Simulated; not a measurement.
# Geometry relaxation, with input and output: TaN (part 1 of 2)

The run: geometry relaxation of TaN (slab, 6 atoms in the cell). Method and program: DFT r2SCAN, scalar-relativistic, plane waves, PAW, no spin polarisation.

The structure derives from an entry of the Crystallography Open Database. The input holds or restrains some coordinates. Forces given for the steps count only the free coordinates. It belongs to a series of runs on one base structure; here: clean slab, lower half held. Figures and captions count atoms from 1; the log counts them from 0 in places.

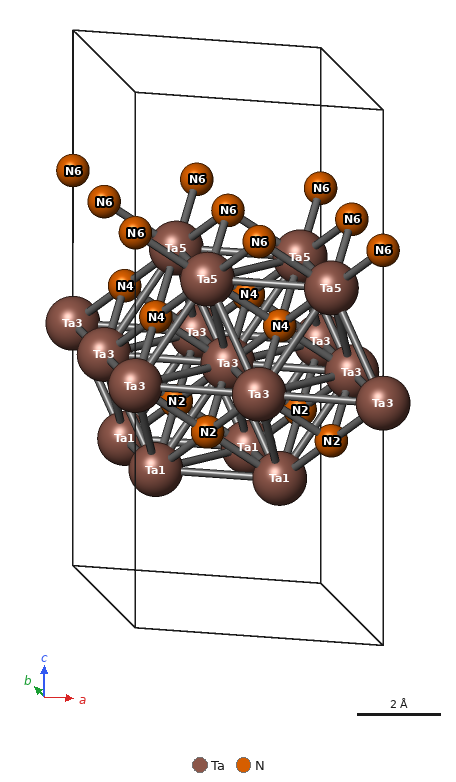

Figure 1. The starting structure (ball-and-stick view of the 2 × 2 repeat of the cell, with the vacuum cut short, seen slightly off an axis; atoms are numbered from 1 in the order of the input). An atom can appear more than once, as a periodic image.

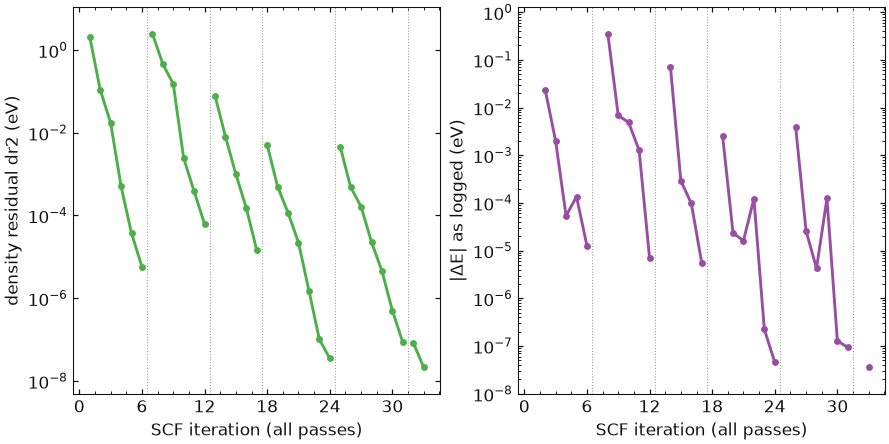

Figure 2. Convergence of the self-consistent field: density residual dr2 and size of the energy change against the SCF iteration. Dotted lines part the SCF passes that the log prints in full.

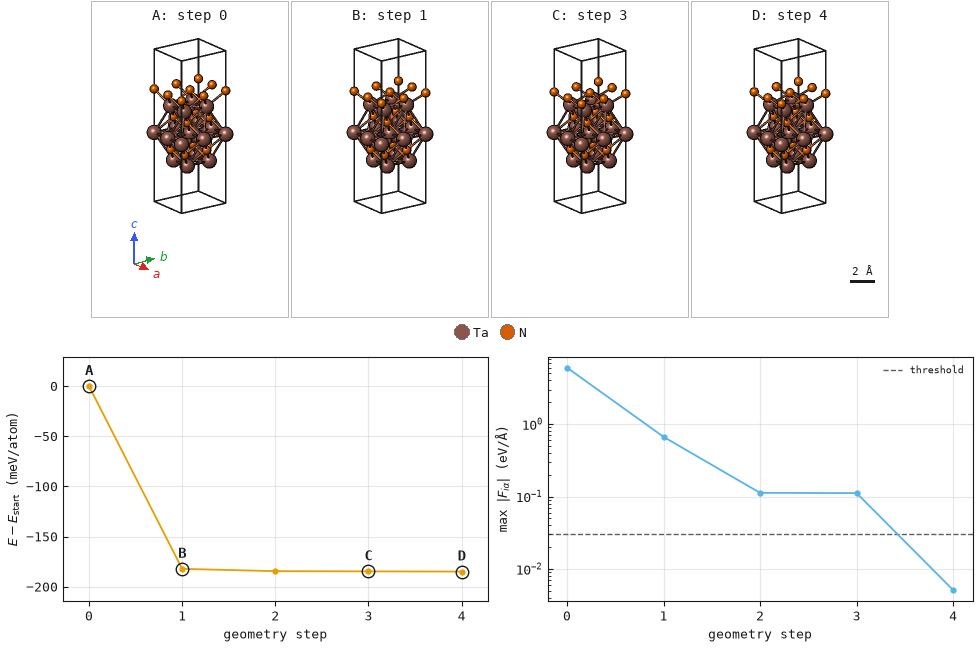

Figure 3. Frames of the restrained relaxation (ball-and-stick view of the 2 × 2 repeat of the cell, with the vacuum cut short, seen slightly off an axis) above the curves, on which the letters mark them (the first geometry is step 0 here and step 1 in the log).

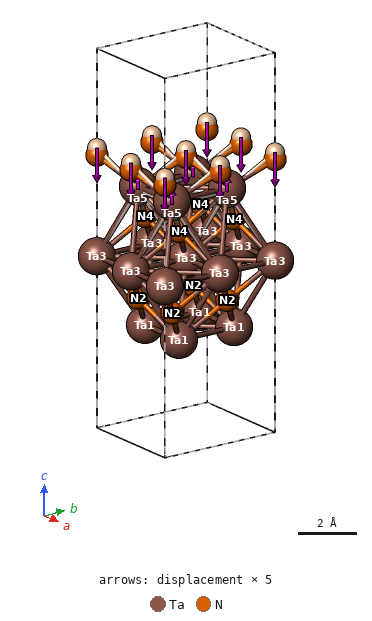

Figure 4. Start (faint) and end (solid) with the displacements as pink arrows, magnified 5 times (ball-and-stick view of the 2 × 2 repeat of the cell, with the vacuum cut short, seen slightly off an axis). The atom that moves furthest is N6 (0.25 Å). By element the largest moves are N 0.25 Å, Ta 0.13 Å. The cell doesn't change. Among the contacts that change: Ta5–N6 2.198 → 2.005 Å, Ta3–Ta5 3.109 → 3.212 Å, N4–Ta5 2.198 → 2.268 Å. Among the angles that change: Ta5–N6–Ta5 90.0° → 101.7°, Ta5–N4–Ta5 90.0° → 86.5°, Ta3–N4–Ta5 180.0° → 177.8°. Over 4 geometry steps the energy falls by 185 meV per atom. The largest force component goes from 6 to 0.0051 eV/Å. (Atoms are counted from 1 in the order of the input.)

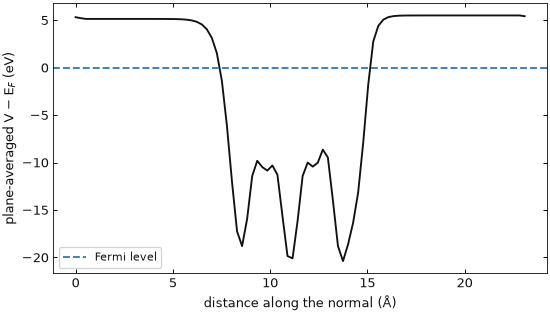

Figure 5. Plane average of the electrostatic potential energy of an electron across the cell, from the Fermi level. The vacuum level lies 5.50 eV above the Fermi level on the upper side and 5.14 eV on the lower.

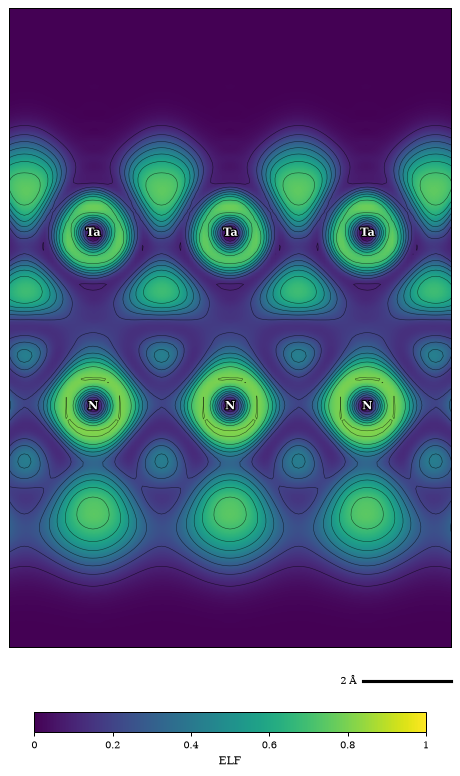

Figure 6. Electron localisation function on the (100) plane of the calculation cell, a cut from vacuum to vacuum. Ta–Ta (3.11 Å): the ELF is about 0.30 at the midpoint (no shared electron pair). The strong features right at Ta lie inside the PAW spheres (semicore, d or f shells) and say nothing about bonding. In a PAW calculation such maps are meaningful between the atoms, not at the nuclei.

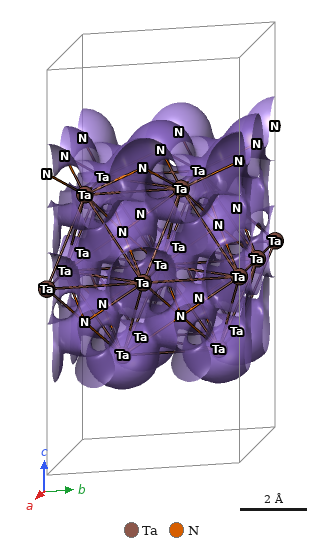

Figure 7. Isosurface of the valence charge density (pseudo) at 0.4 e/Å³ (purple), seen slightly off an axis. Sticks mark near contacts. At this value the density is joined into sheets; it holds about 85 % of the electrons treated as valence (semicore included). It is pinched off along the Ta–Ta (3.11 Å) contacts. On the grid the lowest density along these lines, outside the cores, is 0.9 e/Å³ (Ta–N, 2.00 Å), 0.24 e/Å³ (Ta–Ta, 3.11 Å), 0.55 e/Å³ (Ta–N, 2.20 Å) and 0.47 e/Å³ (Ta–N, 2.27 Å).

These pictures come from the run below.

**Input file**
```yaml
crystal:
  lattice:
    - [3.1088180366, 0.0, 0.0]
    - [-1.5544090183, 2.6923153955, 0.0]
    - [0.0, 0.0, 23.3458482441]
  atoms:
    - { symbol: Ta, position: [0.3333333333, 0.6666666667, 0.3640904332] }
    - { symbol: "N", position: [0.6666666667, 0.3333333333, 0.4184542599] }
    - { symbol: Ta, position: [0.0, 0.0, 0.4728180866] }
    - { symbol: "N", position: [0.3333333333, 0.6666666667, 0.5271819134] }
    - { symbol: Ta, position: [0.6666666667, 0.3333333333, 0.5815457401] }
    - { symbol: "N", position: [0.0, 0.0, 0.6359095668] }
basis:
  ecutwfc: 500
kpoints:
  mp_grid: { grid: [9, 9, 1] }
hamiltonian:
  xc: r2scan
scf:
  occupations: { method: gaussian, width: 0.1 }
output:
  forces: true
  eigenvalues: true
  write_density: true
  write_potential: true
  elf: true
  volumetric_format: npy
relax:
  adjacent_minimum: "off"
  f_tol: 0.03
  max_steps: 70
  constraints: [{ sites: [0, 1, 2] }]
efield:
  axis: 3
  dipole_correction: true
  ramp_width: 0.04
```

Run as:
```bash
dft run input.yaml --threads 2 --pin off --max-ram 5120MiB --backend cpu --events-out ev --progress --plain --runs-dir out
```

**The program's output**
```
Engine: dft, aarch64-unknown-linux-gnu
Pseudopotentials: kind: paw
Pseudopotential: Ta, paw, valence charge 13, recommended cutoff 500 eV (meta_gga), Ta.paw
Pseudopotential: N, paw, valence charge 5, recommended cutoff 500 eV (meta_gga), N.paw
Functional definition: r2SCAN
  parameter k0 = 0.174
  parameter k1 = 0.065
  parameter a1 = 4.9479
  exchange = r2scan_x(k0 = k0, k1 = k1, a1 = a1)
  correlation = r2scan_c
Crystal: 6 atoms, lattice volume = 195.403 Å³
Basis set: ecut = 500 eV, 4957 PW (Γ), exchange–correlation on 96×96×720 points (64 copies of the dense FFT grid, shifted against one another)
Bands: 33, of which v1, the nominal top of the filled ones, is band 27 counted from 1 (26 counted from 0)
Symmetry: 6 space group operations
Space group: P3m1 (ITA 156), of the structure as read, at distance tolerance 5.8e-5 Å
k-points: 12 of 81 (time reversal used)
Non-local potential: Ta, projectors of the file, l = 0: 3, l = 1: 2, l = 2: 2, l = 3: 1
Non-local potential: N, projectors of the file, l = 0: 2, l = 1: 2, l = 2: 1
PAW form: soft (Blöchl's): semilocal exchange-correlation on the pseudo side does not see the compensation charge
PAW frozen core: Ta, regenerated for the run's functional (the file was generated under x = pbe(κ = 0.804, μ = 0.2195149727645171), c = pbe(β = 0.06672455060314922))
PAW frozen core: N, regenerated for the run's functional (the file was generated under x = pbe(κ = 0.804, μ = 0.2195149727645171), c = pbe(β = 0.06672455060314922))
PAW one-centre angular grid: Ta, 590 points (default); XC on 160 Gauss nodes
PAW one-centre angular grid: N, 302 points (default); XC on 160 Gauss nodes
Initial density: superposition of atomic densities (neutral atoms: chi_scale 0, normalization atom), corrected by the library's trained network
Initial wavefunctions: pseudopotential atomic-orbital guess
Functional: x = r2scan, c = r2scan; τ floored in thin density (d = 2e-4 eV/Å³)
SCF iter   1: F=—  HF=-30990.079503 eV  |F-HF|=—  |Δ(HF+E_count)|=         —  Δρ=1.07e-2  dr2=2.09e0  dr2_τ=3.32e-1  ethr=1.77e-3  p=-0.041 e·Å  D=-3.76e-2 V/Å  ΔV_dip=0.88 eV  dr2_dipole=8.63e-1  V_vac-E_F(+/−)=6.45/5.57 eV  ⟨swp⟩=8.8  Hψ=2168  notcnv=0
efield: sawtooth ramp at fractional position 0.9800 (placed from the atoms, in the widest stretch of the axis that holds none; the zero of the levels goes with the place), width 0.0400; the density the first Hamiltonian is built on has a dipole p = -0.041 e·Å; the dipole correction subtracts the counter field D = -3.76e-2 V/Å, which shifts the + side's vacuum level by +0.88 eV against the − side's; the planar-averaged density in the ramp window peaks in size at 1.9e-5 e/Å³
preconditioner: auto → LDOS  [insulator: Δε(μ)=0.103 eV  Ē_g=9.056 eV  σ=0.100 eV  W_gap=0.51  n_scr=16 (ndim 8)  ℏωp=14.5 eV  f_vac=0.581  D(μ)=3.56/eV (n_scr^D=12)  ε∞_Penn≈3.6  β→1.0]
SCF iter   2: F=—  HF=-30990.103002 eV  |F-HF|=—  |Δ(HF+E_count)|=   2.35e-2  Δρ=3.70e-3  dr2=1.09e-1  dr2_τ=1.15e-2  ethr=1.77e-3  p=-0.121 e·Å  D=-1.12e-1 V/Å  ΔV_dip=2.61 eV  dr2_dipole=1.67e-2  V_vac-E_F(+/−)=7.67/5.06 eV  ⟨swp⟩=2.4  Hψ=625  notcnv=0  defer=12
SCF iter   3: F=—  HF=-30990.104989 eV  |F-HF|=—  |Δ(HF+E_count)|=   1.99e-3  Δρ=1.45e-3  dr2=1.73e-2  dr2_τ=6.36e-4  ethr=2.02e-4  p=-0.112 e·Å  D=-1.04e-1 V/Å  ΔV_dip=2.42 eV  dr2_dipole=7.39e-3  V_vac-E_F(+/−)=7.58/5.15 eV  ⟨swp⟩=2.2  Hψ=650  notcnv=0  defer=12
SCF iter   4: F=—  HF=-30990.104935 eV  |F-HF|=—  |Δ(HF+E_count)|=   5.36e-5  Δρ=3.80e-4  dr2=5.03e-4  dr2_τ=5.86e-5  ethr=3.21e-5  p=-0.119 e·Å  D=-1.10e-1 V/Å  ΔV_dip=2.56 eV  dr2_dipole=1.82e-5  V_vac-E_F(+/−)=7.66/5.10 eV  ⟨swp⟩=2.2  Hψ=560  notcnv=0  defer=12
SCF iter   5: F=—  HF=-30990.105070 eV  |F-HF|=—  |Δ(HF+E_count)|=   1.35e-4  Δρ=1.11e-4  dr2=3.71e-5  dr2_τ=2.34e-6  ethr=9.32e-7  p=-0.117 e·Å  D=-1.09e-1 V/Å  ΔV_dip=2.54 eV  dr2_dipole=3.83e-6  V_vac-E_F(+/−)=7.64/5.10 eV  ⟨swp⟩=2.8  Hψ=795  notcnv=0  defer=12
SCF iter   6: F=-30990.105079 eV  HF=-30990.105083 eV  |F-HF|=3.51e-6  |Δ(HF+E_count)|=   1.27e-5  Δρ=3.33e-5  dr2=5.74e-6  dr2_τ=2.01e-7  ethr=4.17e-8  p=-0.118 e·Å  D=-1.09e-1 V/Å  ΔV_dip=2.54 eV  dr2_dipole=1.30e-6  V_vac-E_F(+/−)=7.64/5.10 eV  ⟨swp⟩=24.8  Hψ=5378  notcnv=0
SCF 1 converged in 6 iterations: F = -30990.105079 eV  dr2 = 5.74e-6
  greatest PAW one-centre occupation: 0.998 electrons in one spin orbital (limit 2), on the Ta atom at site 2 (counted from 0), in its partial waves of l = 0
relax step   1: F+E_penalty+E_count = -30990.10507945 eV  Δ(F+E_penalty+E_count) = +0.000e0 eV  max|allowed force component| = 6.017e0 eV/Å  Δτ_max = 0.0000 Å  (6 SCF iters, dr2 threshold 2.25e-5 eV, accepted)
Initial density: handed on by an earlier stage of this run
Initial wavefunctions: those handed on with the density
SCF iter   1: F=—  HF=-30990.839998 eV  |F-HF|=—  |Δ(HF+E_count)|=         —  Δρ=1.70e-2  dr2=2.50e0  dr2_τ=2.37e0  ethr=3.10e-3  p=-0.118 e·Å  D=-1.09e-1 V/Å  ΔV_dip=2.54 eV  dr2_dipole=9.82e-1  V_vac-E_F(+/−)=7.48/4.94 eV  ⟨swp⟩=6.3  Hψ=1486  notcnv=0  defer=7
efield: sawtooth ramp at fractional position 0.9800 (handed on by an earlier solve), width 0.0400; the density the first Hamiltonian is built on has a dipole p = -0.118 e·Å; the dipole correction subtracts the counter field D = -1.09e-1 V/Å, which shifts the + side's vacuum level by +2.54 eV against the − side's; the planar-averaged density in the ramp window peaks in size at 3.4e-6 e/Å³
preconditioner: auto → LDOS  [metal: Δε(μ)=0.060 eV  Ē_g=9.172 eV  σ=0.100 eV  W_gap=0.32  n_scr=16 (ndim 8)  ℏωp=14.5 eV  f_vac=0.584  D(μ)=5.63/eV (n_scr^D=16)  β→1.0]
SCF iter   2: F=—  HF=-30991.194650 eV  |F-HF|=—  |Δ(HF+E_count)|=   3.55e-1  Δρ=8.18e-3  dr2=4.59e-1  dr2_τ=1.69e-2  ethr=3.10e-3  p=-0.022 e·Å  D=-2.02e-2 V/Å  ΔV_dip=0.47 eV  dr2_dipole=1.10e-1  V_vac-E_F(+/−)=5.63/5.16 eV  ⟨swp⟩=2.4  Hψ=715  notcnv=0  defer=13
SCF iter   3: F=—  HF=-30991.201469 eV  |F-HF|=—  |Δ(HF+E_count)|=   6.82e-3  Δρ=2.53e-3  dr2=1.51e-1  dr2_τ=1.75e-3  ethr=8.50e-4  p=-0.033 e·Å  D=-3.05e-2 V/Å  ΔV_dip=0.71 eV  dr2_dipole=5.35e-2  V_vac-E_F(+/−)=5.86/5.15 eV  ⟨swp⟩=2.0  Hψ=597  notcnv=0  defer=13
SCF iter   4: F=—  HF=-30991.196617 eV  |F-HF|=—  |Δ(HF+E_count)|=   4.85e-3  Δρ=7.31e-4  dr2=2.42e-3  dr2_τ=1.14e-4  ethr=2.80e-4  p=-0.022 e·Å  D=-2.05e-2 V/Å  ΔV_dip=0.48 eV  dr2_dipole=2.93e-4  V_vac-E_F(+/−)=5.64/5.16 eV  ⟨swp⟩=1.8  Hψ=420  notcnv=0  defer=13
SCF iter   5: F=—  HF=-30991.197888 eV  |F-HF|=—  |Δ(HF+E_count)|=   1.27e-3  Δρ=3.70e-4  dr2=3.83e-4  dr2_τ=2.41e-5  ethr=4.48e-6  p=-0.025 e·Å  D=-2.31e-2 V/Å  ΔV_dip=0.54 eV  dr2_dipole=1.97e-5  V_vac-E_F(+/−)=5.69/5.15 eV  ⟨swp⟩=2.6  Hψ=778  notcnv=0  defer=13
SCF iter   6: F=-30991.197830 eV  HF=-30991.197895 eV  |F-HF|=6.59e-5  |Δ(HF+E_count)|=   6.99e-6  Δρ=9.32e-5  dr2=6.23e-5  dr2_τ=5.99e-6  ethr=1.85e-7  p=-0.026 e·Å  D=-2.43e-2 V/Å  ΔV_dip=0.57 eV  dr2_dipole=1.74e-5  V_vac-E_F(+/−)=5.72/5.15 eV  ⟨swp⟩=23.0  Hψ=5287  notcnv=0
SCF 2 converged in 6 iterations: F = -30991.197830 eV  dr2 = 6.23e-5
relax step   2: F+E_penalty+E_count = -30991.19782960 eV  Δ(F+E_penalty+E_count) = -1.093e0 eV  max|allowed force component| = 6.662e-1 eV/Å  Δτ_max = 0.1947 Å  (6 SCF iters, dr2 threshold 1.00e-4 eV, accepted)
iter 1 solved again at ethr=1.38e-4 eV; its pass at ethr=3.10e-3 eV (dr2=7.48e-2 eV) is discarded
SCF iter   1: F=—  HF=-30991.139704 eV  |F-HF|=—  |Δ(HF+E_count)|=         —  Δρ=4.46e-3  dr2=7.89e-2  dr2_τ=2.69e-1  ethr=1.38e-4  p=-0.026 e·Å  D=-2.43e-2 V/Å  ΔV_dip=0.57 eV  dr2_dipole=1.45e-3  V_vac-E_F(+/−)=5.75/5.18 eV  ⟨swp⟩=2.0  Hψ=1521  notcnv=0  defer=12
efield: sawtooth ramp at fractional position 0.9800 (handed on by an earlier solve), width 0.0400; the density the first Hamiltonian is built on has a dipole p = -0.026 e·Å; the dipole correction subtracts the counter field D = -2.43e-2 V/Å, which shifts the + side's vacuum level by +0.57 eV against the − side's; the planar-averaged density in the ramp window peaks in size at 3.1e-6 e/Å³
preconditioner: auto → LDOS  [metal: Δε(μ)=0.014 eV  Ē_g=9.215 eV  σ=0.100 eV  W_gap=0.08  n_scr=16 (ndim 8)  ℏωp=14.5 eV  f_vac=0.589  D(μ)=5.62/eV (n_scr^D=16)  β→1.0]
SCF iter   2: F=—  HF=-30991.211796 eV  |F-HF|=—  |Δ(HF+E_count)|=   7.21e-2  Δρ=2.39e-3  dr2=8.11e-3  dr2_τ=7.91e-4  ethr=1.38e-4  p=-0.017 e·Å  D=-1.58e-2 V/Å  ΔV_dip=0.37 eV  dr2_dipole=6.51e-5  V_vac-E_F(+/−)=5.50/5.13 eV  ⟨swp⟩=3.4  Hψ=810  notcnv=0  defer=12
SCF iter   3: F=—  HF=-30991.211506 eV  |F-HF|=—  |Δ(HF+E_count)|=   2.89e-4  Δρ=3.91e-4  dr2=9.91e-4  dr2_τ=7.60e-5  ethr=1.50e-5  p=-0.019 e·Å  D=-1.74e-2 V/Å  ΔV_dip=0.41 eV  dr2_dipole=1.27e-5  V_vac-E_F(+/−)=5.54/5.14 eV  ⟨swp⟩=3.0  Hψ=664  notcnv=0  defer=12
SCF iter   4: F=—  HF=-30991.211604 eV  |F-HF|=—  |Δ(HF+E_count)|=   9.79e-5  Δρ=1.32e-4  dr2=1.52e-4  dr2_τ=7.32e-7  ethr=1.83e-6  p=-0.018 e·Å  D=-1.68e-2 V/Å  ΔV_dip=0.39 eV  dr2_dipole=6.20e-6  V_vac-E_F(+/−)=5.53/5.14 eV  ⟨swp⟩=2.2  Hψ=596  notcnv=0  defer=12
SCF iter   5: F=-30991.211597 eV  HF=-30991.211610 eV  |F-HF|=1.25e-5  |Δ(HF+E_count)|=   5.54e-6  Δρ=3.56e-5  dr2=1.45e-5  dr2_τ=2.97e-7  ethr=5.14e-8  p=-0.018 e·Å  D=-1.65e-2 V/Å  ΔV_dip=0.39 eV  dr2_dipole=1.04e-6  V_vac-E_F(+/−)=5.52/5.14 eV  ⟨swp⟩=22.0  Hψ=4980  notcnv=0
SCF 3 converged in 5 iterations: F = -30991.211597 eV  dr2 = 1.45e-5
relax step   3: F+E_penalty+E_count = -30991.21159743 eV  Δ(F+E_penalty+E_count) = -1.377e-2 eV  max|allowed force component| = 1.123e-1 eV/Å  Δτ_max = 0.0802 Å  (5 SCF iters, dr2 threshold 2.77e-5 eV, accepted)
```

Run time: a run of the r2SCAN relaxation behind this (6 atoms in its input) needed 61 s of wall time on 2 threads of Arm Neoverse V1, with a peak memory of 0.83 GiB. The host was shared, and the program was a development build.
